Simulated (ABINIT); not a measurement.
Geometry relaxation, with input and output: CdSe (part 3 of 3)

The same run, continued: CdSe (F-43m, 2 atoms in the cell); Kohn-Sham DFT of a periodic cell, PBEsol, JTH PAW PBE v2.0, no spin polarisation (ABINIT 10.8.3); cutoff 326.54 eV, 6×6×6 k-mesh, fermi-dirac of 0.05 eV. The structure derives from a Materials Project entry.

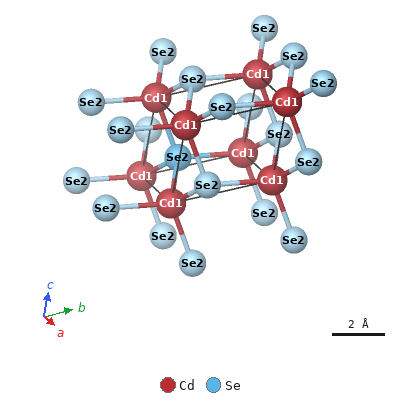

Fig. 1: The geometry at step 3 of the log (ball-and-stick view of the cell of the calculation, seen slightly off an axis; neighbours outside the cell are drawn fainter; atoms are numbered from 1 in the order of the input).

What the program printed, continued
```
--- !ResultsGS
iteration_state: {dtset: 1, itime: 5, icycle: 1, }
comment   : Summary of ground state results
lattice_vectors:
- [  0.0000000,   5.7519997,   5.7519997, ]
- [  5.7519997,   0.0000000,   5.7519997, ]
- [  5.7519997,   5.7519997,   0.0000000, ]
lattice_lengths: [   8.13456,    8.13456,    8.13456, ]
lattice_angles: [ 60.000,  60.000,  60.000, ] # degrees, (23, 13, 12)
lattice_volume:   3.8061557E+02
convergence: {deltae: -1.720E-12, res2:  9.176E-13, residm:  5.572E-05, diffor: null, }
etotal    :  -5.71751708E+01
entropy   :   0.00000000E+00
fermie    :   5.91802844E-02
cartesian_stress_tensor: # hartree/bohr^3
- [  9.59428176E-07,   0.00000000E+00,   0.00000000E+00, ]
- [  0.00000000E+00,   9.59428176E-07,   0.00000000E+00, ]
- [  0.00000000E+00,   0.00000000E+00,   9.59428176E-07, ]
pressure_GPa:  -2.8227E-02
xred      :
- [ -8.6294E-30,  -1.0939E-29,   8.6294E-30, Cd]
- [  2.5000E-01,   2.5000E-01,   2.5000E-01, Se]
cartesian_forces: # hartree/bohr
- [ -0.00000000E+00,  -0.00000000E+00,  -0.00000000E+00, ]
- [ -0.00000000E+00,  -0.00000000E+00,  -0.00000000E+00, ]
force_length_stats: {min:   0.00000000E+00, max:   0.00000000E+00, mean:   0.00000000E+00, }
...

 Integrated electronic density in atomic spheres:
 ------------------------------------------------
 Atom  Sphere_radius  Integrated_density
    1        2.50234         10.45115345
    2        2.21132          3.98580140

---OUTPUT-----------------------------------------------------------------------

 Cartesian coordinates (xcart) [bohr]
 -1.32850599322860E-29 -1.78579186439957E-45 -1.12558091993715E-28
  2.87599982821308E+00  2.87599982821308E+00  2.87599982821308E+00
 Reduced coordinates (xred)
 -8.62943654303945E-30 -1.09390785329245E-29  8.62943654303945E-30
  2.50000000000000E-01  2.50000000000000E-01  2.50000000000000E-01
 Cartesian forces (fcart) [Ha/bohr]; max,rms= 0.00000E+00 0.00000E+00 (free atoms)
 -0.00000000000000E+00 -0.00000000000000E+00 -0.00000000000000E+00
 -0.00000000000000E+00 -0.00000000000000E+00 -0.00000000000000E+00
 Gradient of E wrt nuclear positions in reduced coordinates (gred)
  0.00000000000000E+00  0.00000000000000E+00  0.00000000000000E+00
  0.00000000000000E+00  0.00000000000000E+00  0.00000000000000E+00
 Scale of Primitive Cell (acell) [bohr]
  8.13455592488326E+00  8.13455592488326E+00  8.13455592488326E+00
 Real space primitive translations (rprimd) [bohr]
  0.00000000000000E+00  5.75199965642616E+00  5.75199965642616E+00
  5.75199965642616E+00  0.00000000000000E+00  5.75199965642616E+00
  5.75199965642616E+00  5.75199965642616E+00  0.00000000000000E+00
 Unitary Cell Volume (ucvol) [Bohr^3]=  3.80615569812123E+02
 Angles (23,13,12)= [degrees]
  6.00000000000000E+01  6.00000000000000E+01  6.00000000000000E+01
 Lengths [Bohr]
  8.13455592488326E+00  8.13455592488326E+00  8.13455592488326E+00
 Stress tensor in cartesian coordinates (strten) [Ha/bohr^3]
  9.59428176174233E-07  0.00000000000000E+00  0.00000000000000E+00
  0.00000000000000E+00  9.59428176173366E-07  0.00000000000000E+00
  0.00000000000000E+00  0.00000000000000E+00  9.59428176174233E-07
 Total energy (etotal) [Ha]= -5.71751708467281E+01

 Difference of energy with previous step (new-old):
           Absolute (Ha)=-7.66128E-08
           Relative     =-1.33997E-09

--- Iteration: ( 6/50) Internal Cycle: (1/1)
--------------------------------------------------------------------------------

---SELF-CONSISTENT-FIELD CONVERGENCE--------------------------------------------

--- !BeginCycle
iteration_state: {dtset: 1, itime: 6, icycle: 1, }
solver: {iscf: 17, nstep: 80, nline: 4, wfoptalg: 10, }
tolerances: {tolvrs: 1.00E-12, }
...

     iter   Etot(hartree)      deltaE(h)  residm     nres2
 ETOT  1  -57.175173274767    -5.718E+01 7.499E-05 2.039E-04
 ETOT  2  -57.175171118818     2.156E-06 8.785E-05 3.186E-05
 ETOT  3  -57.175170938232     1.806E-07 7.499E-05 4.807E-06
 ETOT  4  -57.175170918922     1.931E-08 1.254E-04 9.002E-07
 ETOT  5  -57.175170930204    -1.128E-08 8.937E-05 1.273E-07
 ETOT  6  -57.175170935713    -5.508E-09 1.389E-04 1.552E-08
 ETOT  7  -57.175170936207    -4.941E-10 1.106E-04 1.844E-09
 ETOT  8  -57.175170936462    -2.549E-10 1.133E-04 4.300E-10
 ETOT  9  -57.175170936541    -7.939E-11 1.387E-04 9.582E-11
 ETOT 10  -57.175170936589    -4.798E-11 1.864E-04 3.705E-11
 ETOT 11  -57.175170936612    -2.276E-11 1.617E-04 2.516E-11
 ETOT 12  -57.175170936623    -1.155E-11 1.920E-04 3.243E-11
 ETOT 13  -57.175170936616     6.949E-12 1.598E-04 2.291E-10
 ETOT 14  -57.175170936635    -1.845E-11 2.069E-04 7.871E-11
 ETOT 15  -57.175170936642    -7.013E-12 1.857E-04 7.824E-12
 ETOT 16  -57.175170936643    -1.108E-12 2.422E-04 7.681E-12
 ETOT 17  -57.175170936644    -1.009E-12 2.213E-04 7.528E-12
 ETOT 18  -57.175170936644    -1.350E-13 2.799E-04 7.660E-12
 ETOT 19  -57.175170936639     5.429E-12 2.626E-04 8.511E-11
 ETOT 20  -57.175170936643    -4.100E-12 3.138E-04 3.333E-11
 ETOT 21  -57.175170936644    -1.478E-12 3.105E-04 8.211E-12
 ETOT 22  -57.175170936644     3.979E-13 6.184E-04 4.602E-12
 ETOT 23  -57.175170936644    -6.182E-13 1.132E-03 1.926E-12
 ETOT 24  -57.175170936644     1.634E-13 1.757E-03 3.259E-14

 At SCF step   24       nres2   =  3.26E-14 < tolvrs=  1.00E-12 =>converged.

 Cartesian components of stress tensor (hartree/bohr^3)
  sigma(1 1)= -5.45460219E-09  sigma(3 2)=  0.00000000E+00
  sigma(2 2)= -5.45460219E-09  sigma(3 1)=  0.00000000E+00
  sigma(3 3)= -5.45460220E-09  sigma(2 1)=  0.00000000E+00

--- !ResultsGS
iteration_state: {dtset: 1, itime: 6, icycle: 1, }
comment   : Summary of ground state results
lattice_vectors:
- [  0.0000000,   5.7510564,   5.7510564, ]
- [  5.7510564,   0.0000000,   5.7510564, ]
- [  5.7510564,   5.7510564,   0.0000000, ]
lattice_lengths: [   8.13322,    8.13322,    8.13322, ]
lattice_angles: [ 60.000,  60.000,  60.000, ] # degrees, (23, 13, 12)
lattice_volume:   3.8042836E+02
convergence: {deltae:  1.634E-13, res2:  3.259E-14, residm:  1.757E-03, diffor: null, }
etotal    :  -5.71751709E+01
entropy   :   0.00000000E+00
fermie    :   5.93499067E-02
cartesian_stress_tensor: # hartree/bohr^3
- [ -5.45460219E-09,   0.00000000E+00,   0.00000000E+00, ]
- [  0.00000000E+00,  -5.45460219E-09,   0.00000000E+00, ]
- [  0.00000000E+00,   0.00000000E+00,  -5.45460220E-09, ]
pressure_GPa:   1.6048E-04
xred      :
- [ -1.5759E-29,  -6.7735E-31,   1.5759E-29, Cd]
- [  2.5000E-01,   2.5000E-01,   2.5000E-01, Se]
cartesian_forces: # hartree/bohr
- [ -5.48671996E-31,   9.14453327E-31,   1.82890665E-31, ]
- [  5.48671996E-31,  -9.14453327E-31,  -1.82890665E-31, ]
force_length_stats: {min:   1.08199577E-30, max:   1.08199577E-30, mean:   1.08199577E-30, }
...

 Integrated electronic density in atomic spheres:
 ------------------------------------------------
 Atom  Sphere_radius  Integrated_density
    1        2.50234         10.45070324
    2        2.21132          3.98495219

---OUTPUT-----------------------------------------------------------------------

 Cartesian coordinates (xcart) [bohr]
  8.67340761781484E-29 -2.21611257587656E-45 -9.45250494830273E-29
  2.87552822222721E+00  2.87552822222721E+00  2.87552822222721E+00
 Reduced coordinates (xred)
 -1.57587677509198E-29 -6.77351490124177E-31  1.57587677509198E-29
  2.50000000000000E-01  2.50000000000000E-01  2.50000000000000E-01
 Cartesian forces (fcart) [Ha/bohr]; max,rms= 9.14453E-31 6.24691E-31 (free atoms)
 -5.48671996416719E-31  9.14453327361198E-31  1.82890665472240E-31
  5.48671996416719E-31 -9.14453327361198E-31 -1.82890665472240E-31
 Gradient of E wrt nuclear positions in reduced coordinates (gred)
 -6.31088724176809E-30  2.10362908058937E-30 -2.10362908058936E-30
  6.31088724176809E-30 -2.10362908058937E-30  2.10362908058936E-30
 Scale of Primitive Cell (acell) [bohr]
  8.13322202172064E+00  8.13322202172064E+00  8.13322202172064E+00
 Real space primitive translations (rprimd) [bohr]
  0.00000000000000E+00  5.75105644445442E+00  5.75105644445442E+00
  5.75105644445443E+00  0.00000000000000E+00  5.75105644445443E+00
  5.75105644445442E+00  5.75105644445442E+00  0.00000000000000E+00
 Unitary Cell Volume (ucvol) [Bohr^3]=  3.80428360675588E+02
 Angles (23,13,12)= [degrees]
  6.00000000000000E+01  6.00000000000000E+01  6.00000000000000E+01
 Lengths [Bohr]
  8.13322202172064E+00  8.13322202172064E+00  8.13322202172064E+00
 Stress tensor in cartesian coordinates (strten) [Ha/bohr^3]
 -5.45460219266575E-09  0.00000000000000E+00  0.00000000000000E+00
  0.00000000000000E+00 -5.45460219353311E-09  0.00000000000000E+00
  0.00000000000000E+00  0.00000000000000E+00 -5.45460219526783E-09
 Total energy (etotal) [Ha]= -5.71751709366443E+01

 Difference of energy with previous step (new-old):
           Absolute (Ha)=-8.99162E-08
           Relative     =-1.57264E-09

 At Broyd/MD step   6, gradients are converged :
  max grad (force/stress) = 5.4546E-07 < tolmxf= 2.0000E-05 ha/bohr (free atoms)

================================================================================

 ----iterations are completed or convergence reached----

 Mean square residual over all n,k,spin=   11.046E-06; max=  17.568E-04
 reduced coordinates (array xred) for    2 atoms
      -0.000000000000     -0.000000000000      0.000000000000
       0.250000000000      0.250000000000      0.250000000000
 rms dE/dt=  5.6967E-30; max dE/dt=  1.2622E-29; dE/dt below (all hartree)
    1       0.000000000000      0.000000000000      0.000000000000
    2       0.000000000000     -0.000000000000      0.000000000000

 cartesian coordinates (angstrom) at end:
    1      0.00000000000000    -0.00000000000000    -0.00000000000000
    2      1.52166400347874     1.52166400347874     1.52166400347874

 cartesian forces (hartree/bohr) at end:
    1     -0.00000000000000     0.00000000000000     0.00000000000000
    2      0.00000000000000    -0.00000000000000    -0.00000000000000
 frms,max,avg= 6.2469055E-31 9.1445333E-31   0.000E+00  0.000E+00  0.000E+00 h/b

 cartesian forces (eV/Angstrom) at end:
    1     -0.00000000000000     0.00000000000000     0.00000000000000
    2      0.00000000000000    -0.00000000000000    -0.00000000000000
 frms,max,avg= 3.2122880E-29 4.7023081E-29   0.000E+00  0.000E+00  0.000E+00 e/A
 length scales=  8.133222021721  8.133222021721  8.133222021721 bohr
              =  4.303915742189  4.303915742189  4.303915742189 angstroms
 Fermi (or HOMO) energy (hartree) =   0.05935   Average Vxc (hartree)=  -0.32950
 Eigenvalues (hartree) for nkpt=  16  k points:
 kpt#   1, nband= 13, wtk=  0.00463, kpt=  0.0000  0.0000  0.0000 (reduced coord)
  -0.41407   -0.24136   -0.24136   -0.24136   -0.22742   -0.22742    0.04955    0.04955
   0.04955    0.06697    0.26461    0.26461    0.26461
      occupation numbers for kpt#   1
   2.00000    2.00000    2.00000    2.00000    2.00000    2.00000    1.99037    1.99037
   1.99037    0.03121    0.00000    0.00000    0.00000
 prteigrs : prtvol=0 or 1, do not print more k-points.

--- !EnergyTerms
iteration_state     : {dtset: 1, itime: 6, icycle: 1, }
comment             : Components of total free energy in Hartree
kinetic             :  1.62411505334819E+01
hartree             :  1.48368846530326E+01
xc                  : -9.44089667340660E+00
Ewald energy        : -4.08948321978158E+01
psp_core            :  2.69831168023147E+00
local_psp           : -4.48713796123323E+01
PAW spherical_terms :  4.25559378354479E+00
internal            : -5.71751678332639E+01
'-kT*entropy'       : -3.13661363843682E-06
total_energy        : -5.71751709698776E+01
total_energy_eV     : -1.55581566094134E+03
...

--- !EnergyTermsDC
iteration_state     : {dtset: 1, itime: 6, icycle: 1, }
comment             : '"Double-counting" decomposition of free energy'
band_energy         : -3.27426129331580E+00
Ewald energy        : -4.08948321978158E+01
psp_core            :  2.69831168023147E+00
xc_dc               : -1.67895526720184E+01
PAW spherical_terms :  1.08516668288783E+00
internal            : -5.71751678000306E+01
'-kT*entropy'       : -3.13661363843682E-06
total_energy_dc     : -5.71751709366443E+01
total_energy_dc_eV  : -1.55581566003701E+03
...

--- !EnergyTermsWithPAWCore
iteration_state     : {dtset: 1, itime: 6, icycle: 1, }
comment             : 'Components of total free energy, including PAW core contributions'
Total energy        : -8.02058147821328E+03
Total energy DC     : -8.02058147818005E+03
Total energy (eV)   : -2.18251140521023E+05
Total energy DC (eV): -2.18251140520118E+05
...

 Cartesian components of stress tensor (hartree/bohr^3)
  sigma(1 1)= -5.45460219E-09  sigma(3 2)=  0.00000000E+00
  sigma(2 2)= -5.45460219E-09  sigma(3 1)=  0.00000000E+00
  sigma(3 3)= -5.45460220E-09  sigma(2 1)=  0.00000000E+00

-Cartesian components of stress tensor (GPa)         [Pressure=  1.6048E-04 GPa]
- sigma(1 1)= -1.60479937E-04  sigma(3 2)=  0.00000000E+00
- sigma(2 2)= -1.60479937E-04  sigma(3 1)=  0.00000000E+00
- sigma(3 3)= -1.60479937E-04  sigma(2 1)=  0.00000000E+00

== END DATASET(S) ==============================================================
================================================================================

 -outvars: echo values of variables after computation  --------
            acell      8.1332220217E+00  8.1332220217E+00  8.1332220217E+00 Bohr
           etotal     -5.7175170937E+01
            fcart     -5.4867199642E-31  9.1445332736E-31  1.8289066547E-31
                       5.4867199642E-31 -9.1445332736E-31 -1.8289066547E-31
            rprim      0.0000000000E+00  7.0710678119E-01  7.0710678119E-01
                       7.0710678119E-01  0.0000000000E+00  7.0710678119E-01
                       7.0710678119E-01  7.0710678119E-01  0.0000000000E+00
           strten     -5.4546021927E-09 -5.4546021935E-09 -5.4546021953E-09
                       0.0000000000E+00  0.0000000000E+00  0.0000000000E+00
           xangst      4.5897696491E-29 -1.1727162712E-45 -5.0020502012E-29
                       1.5216640035E+00  1.5216640035E+00  1.5216640035E+00
             xred     -1.5758767751E-29 -6.7735149012E-31  1.5758767751E-29
                       2.5000000000E-01  2.5000000000E-01  2.5000000000E-01
 Calculation completed.
```

Trajectory as extended XYZ (Å, eV, eV/Å), 6 frames, from step=0 to step=5
```
2
Lattice="0.0000 3.0703 3.0703 3.0703 0.0000 3.0703 3.0703 3.0703 0.0000" Properties=species:S:1:pos:R:3:forces:R:3 step=0 energy=-1555.80863
Cd    0.0000    0.0000    0.0000    0.0000   0.0000   0.0000
Se    1.5351    1.5351    1.5351    0.0000   0.0000   0.0000
2
Lattice="0.0000 3.0662 3.0662 3.0662 0.0000 3.0662 3.0662 3.0662 0.0000" Properties=species:S:1:pos:R:3:forces:R:3 step=1 energy=-1555.81043
Cd    0.0000    0.0000    0.0000    0.0000   0.0000   0.0000
Se    1.5331    1.5331    1.5331    0.0000   0.0000   0.0000
2
Lattice="0.0000 2.8572 2.8572 2.8572 0.0000 2.8572 2.8572 2.8572 0.0000" Properties=species:S:1:pos:R:3:forces:R:3 step=2 energy=-1555.66724
Cd    0.0000    0.0000    0.0000    0.0000   0.0000   0.0000
Se    1.4286    1.4286    1.4286    0.0000   0.0000   0.0000
2
Lattice="0.0000 3.0440 3.0440 3.0440 0.0000 3.0440 3.0440 3.0440 0.0000" Properties=species:S:1:pos:R:3:forces:R:3 step=3 energy=-1555.81566
Cd    0.0000    0.0000    0.0000    0.0000   0.0000   0.0000
Se    1.5220    1.5220    1.5220    0.0000   0.0000   0.0000
2
Lattice="0.0000 3.0438 3.0438 3.0438 0.0000 3.0438 3.0438 3.0438 0.0000" Properties=species:S:1:pos:R:3:forces:R:3 step=4 energy=-1555.81566
Cd    0.0000    0.0000    0.0000    0.0000   0.0000   0.0000
Se    1.5219    1.5219    1.5219    0.0000   0.0000   0.0000
2
Lattice="0.0000 3.0433 3.0433 3.0433 0.0000 3.0433 3.0433 3.0433 0.0000" Properties=species:S:1:pos:R:3:forces:R:3 step=5 energy=-1555.81566
Cd    0.0000    0.0000    0.0000    0.0000   0.0000   0.0000
Se    1.5217    1.5217    1.5217    0.0000   0.0000   0.0000
```

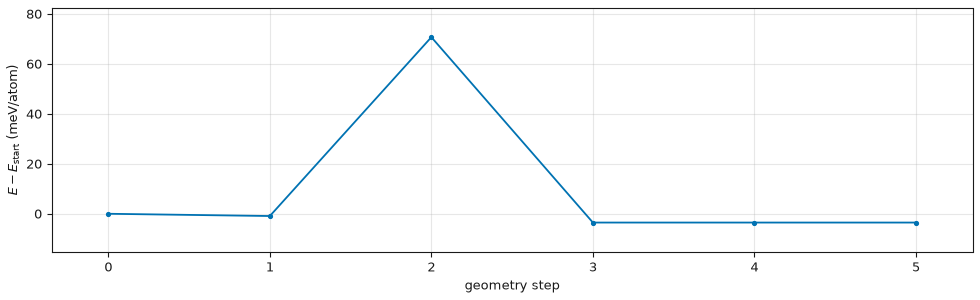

Fig. 2: Progress of the relaxation, step by step (steps are counted from 0).

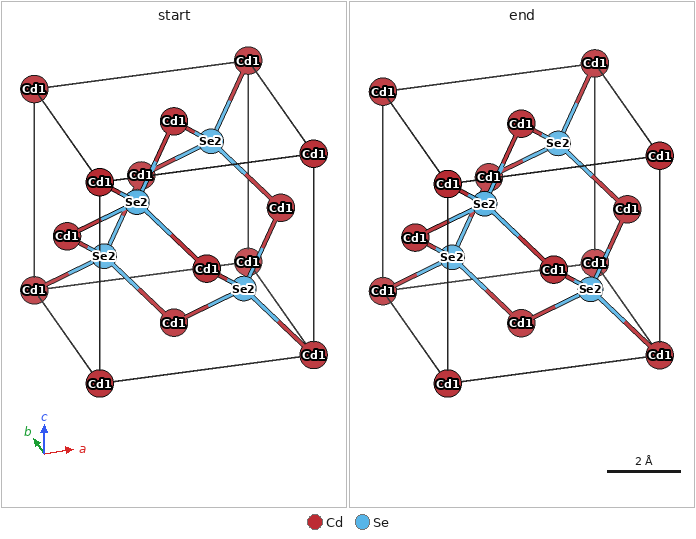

Fig. 3: Before (left) and after (right) the relaxation, at one scale (ball-and-stick view of the cell 4 times as large as that of the calculation, set on its symmetry axes, seen at an oblique angle). The energy falls by 3.5 meV per atom in 5 geometry steps. All forces vanish by symmetry, so only the cell relaxes. The atoms keep their places relative to the cell (all moves are under 0.005 Å). The drawn cell changes as follows: a = b = c 6.141 → 6.087 Å (−0.9 %); the volume changes by −2.6 %. Distances before and after: Cd1–Se2 2.659 → 2.636 Å. The space group stays F-43m (No. 216). (Atoms are counted from 1 in the order of the input.)

The run was set up as follows.

Input
```
pp_dirpath "./"
pseudos "Cd.GGA_PBE-JTH.xml, Se.GGA_PBE-JTH.xml"

acell 4.3420191692 4.3420191692 4.3420191692 Angstrom
rprim
     0.0000000000     0.7071067812     0.7071067812
     0.7071067812     0.0000000000     0.7071067812
     0.7071067812     0.7071067812     0.0000000000
ntypat 2
znucl 48 34
natom 2
typat 1 2
chkprim 0
chksymtnons 0
tolsym 1.0e-6
xred
            0.0            0.0            0.0
            1/4            1/4            1/4

ecut 326.536635 eV
pawecutdg 24.0
ecutsm 0.5

kptopt 1
ngkpt 6 6 6
nshiftk 1
shiftk 0.0 0.0 0.0

ixc -116133

nband 13
occopt 3
tsmear 0.05 eV

nstep 80
tolvrs 1.0e-12

iomode 3
prteig 0
prtebands 0
prtwf 0
prtden 0

ionmov 22
optcell 2
ntime 50
tolmxf 2.0e-5
dilatmx 1.08
```

Command:
```bash
abinit run.abi > log 2>&1
```

Results in brief

| quantity | value |
| --- | --- |
| outcome | converged |
| space group (tolerance 0.01 Å) | F-43m (216) |
| electrons treated | 18 |
| free energy | −1555.8157 eV |
| Fermi energy | 1.615 eV |
| gap on the k-point mesh | 0.47 eV |
| pressure | 0.00 GPa |
| final volume | 56.37 Å³ |
| largest force (length of the vector) at the end | under 0.001 eV/Å |
| final cell | a = 4.304 Å, b = 4.304 Å, c = 4.304 Å, α = 60.00°, β = 60.00°, γ = 60.00° |
| hardware | 1 thread of Arm Neoverse V1, 24 GiB of memory available, shared host |
| wall time | 3.7 min |
| peak memory | 0.11 GiB |
